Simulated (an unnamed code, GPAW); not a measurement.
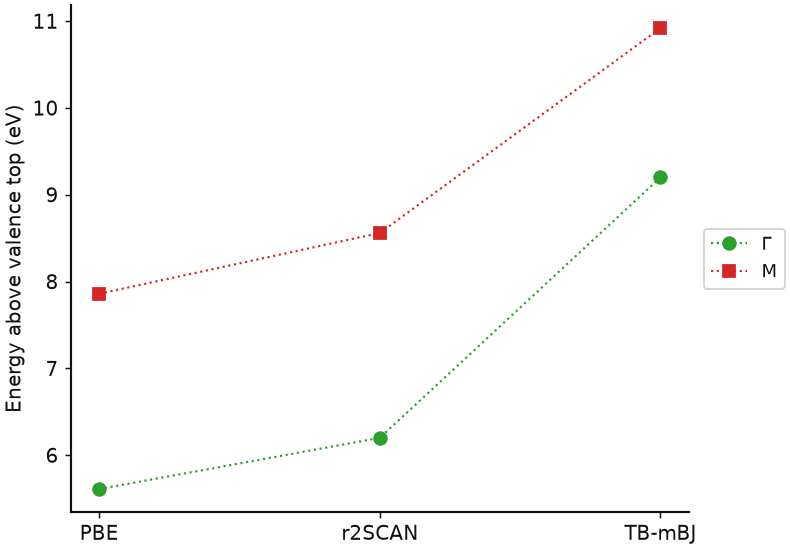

Lowest conduction level at each named k point, counted from the valence-band top at M, by several methods on one cell of SiO₂, space group P6_322, 12 atoms in the cell; a = 5.069 Å, c = 8.558 Å (hexagonal axes). All runs are without spin-orbit coupling and carry no moments. The cell is at 4 GPa in PBE. In some of the methods the smallest gap lies off these points.

| method | program | Γ (eV) | M (eV) |
| --- | --- | --- | --- |
| PBE | unnamed code | 5.61 | 7.86 |
| r2SCAN | unnamed code | 6.20 | 8.56 |
| TB-mBJ | GPAW | 9.20 | 10.92 |

**What does HSE06 give? It was run as: HSE06, unnamed-code PAW, 4×4×2 k mesh, 420 eV cutoff, Fermi-Dirac smearing of 0.05 eV (unnamed code).**

HSE06 gives 7.34 eV at Γ and 9.74 eV at M, which is +1.73 eV from PBE at Γ.

**Does HSE06 shift these levels rigidly from PBE?**

The shifts are +1.73 eV at Γ and +1.88 eV at M: a spread of 0.15 eV on a mean of 1.80 eV, so one shift describes them well.

**How do the methods rank at Γ?**

From low to high: PBE 5.61, r2SCAN 6.20, HSE06 7.34, TB-mBJ 9.20 eV.

Settings. PBE: unnamed-code PAW, 6×6×3 k mesh, 420 eV cutoff, Fermi-Dirac smearing of 0.05 eV (unnamed code). r2SCAN: unnamed-code PAW, 6×6×3 k mesh, 500 eV cutoff, Fermi-Dirac smearing of 0.05 eV (unnamed code). TB-mBJ: GPAW PAW data sets for LDA (gpaw-data 1.2.1), 4×4×2 k mesh, 800 eV cutoff, Fermi-Dirac smearing of 0.05 eV (GPAW 26.7.0).

These are four of the 6 methods that were run on this cell. The runs come from different programs and meshes, which adds differences of its own. The usual form of SiO2 is α-quartz. r2SCAN, HSE06 and TB-mBJ: the PAW data sets were made with another functional. LDA, GGA and most meta-GGA functionals understate gaps. TB-mBJ: this is a model potential built to give gaps, with no total energy. Over all k points computed the smallest gap is 6.16 eV in r2SCAN.

Wall time of the runs with 12 atoms in the input: PBE single point in the unnamed code, 4.6 s on 4 threads; HSE06 single point in the unnamed code, 15 s on one NVIDIA H100 GPU, with 2 threads; r2SCAN band structure in the unnamed code, 44 s on 4 threads. They ran on various AMD EPYC and Intel Xeon processors, plus one NVIDIA H100 GPU for one of the runs. Each time covers all that its run computed. The hosts were shared, and the unnamed code was a development build.
